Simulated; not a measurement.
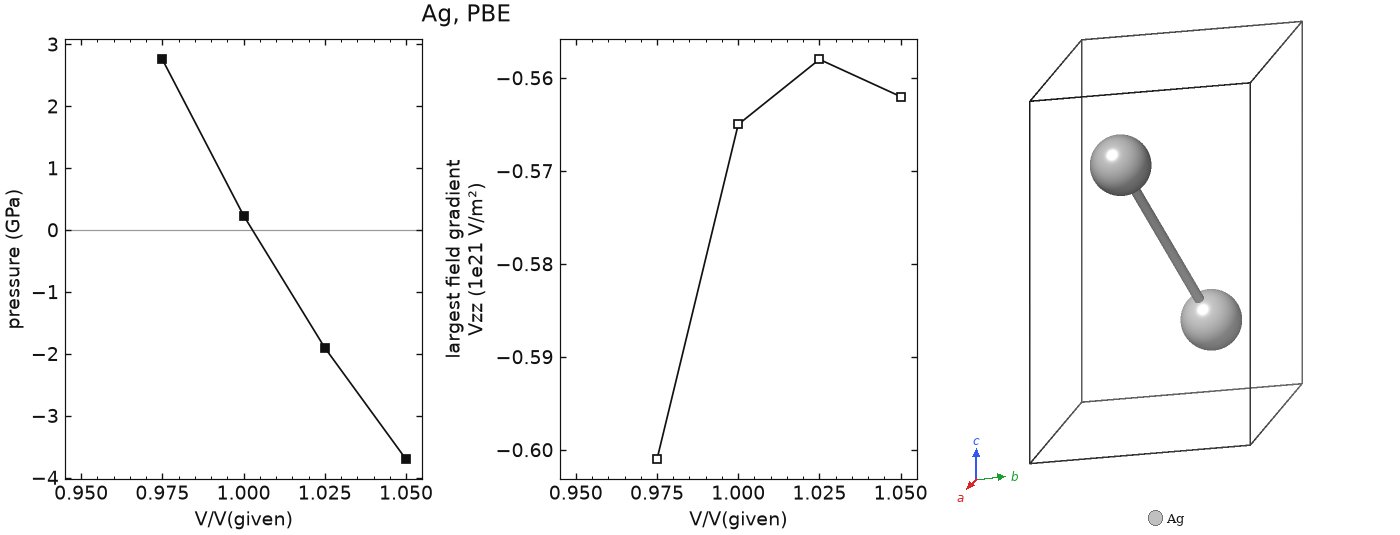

The picture above shows the pressure and largest field gradient Vzz against V/V(given) for Ag, space group P6_3/mmc (No. 194). The conventional cell is drawn beside the plot.

The given structure:
```cif
data_structure
_symmetry_space_group_name_H-M 'P 1'
_symmetry_Int_Tables_number 1
_cell_length_a 2.9300
_cell_length_b 2.9300
_cell_length_c 4.7900
_cell_angle_alpha 90.000
_cell_angle_beta 90.000
_cell_angle_gamma 120.000
_cell_volume 35.61
loop_
_atom_site_label
_atom_site_type_symbol
_atom_site_fract_x
_atom_site_fract_y
_atom_site_fract_z
_atom_site_occupancy
Ag1 Ag 0.33333 0.66667 0.25000 1
Ag2 Ag 0.66667 0.33333 0.75000 1
```

How it was computed, with an electronic-structure code: periodic Kohn-Sham DFT of a crystal at fixed atoms, scaled to the stated factor times the given cell; pressure positive in compression. Level: PBE.

```csv
setting,value
method,frozen-core PAW
relativity,scalar
k mesh,13×13×7
occupations,Fermi–Dirac
smearing width,0.03 eV
wave cutoff,420 eV
PAW set,soft_2
```

V(given) is 17.81 Å³/atom.

The point at V/V(given) 0.950 is left out of the plot. What does the calculation give there?

| V/V(given) | pressure (GPa) | largest field gradient Vzz (1e21 V/m²) |
| --- | --- | --- |
| 0.950 | 5.714 | −0.694 |

Limits of the calculation: field gradient without spin-orbit coupling on heavy atoms; no gap: field gradients move with the k mesh; shape and atomic fractions are frozen while scaling, which makes layered, chain and framework solids too stiff.

Time and hardware: 5 timed runs behind this (inputs of 2 atoms) needed 3.8 to 12 s of wall time each (median 4 s), on one thread (processor not recorded). The program was a development build.
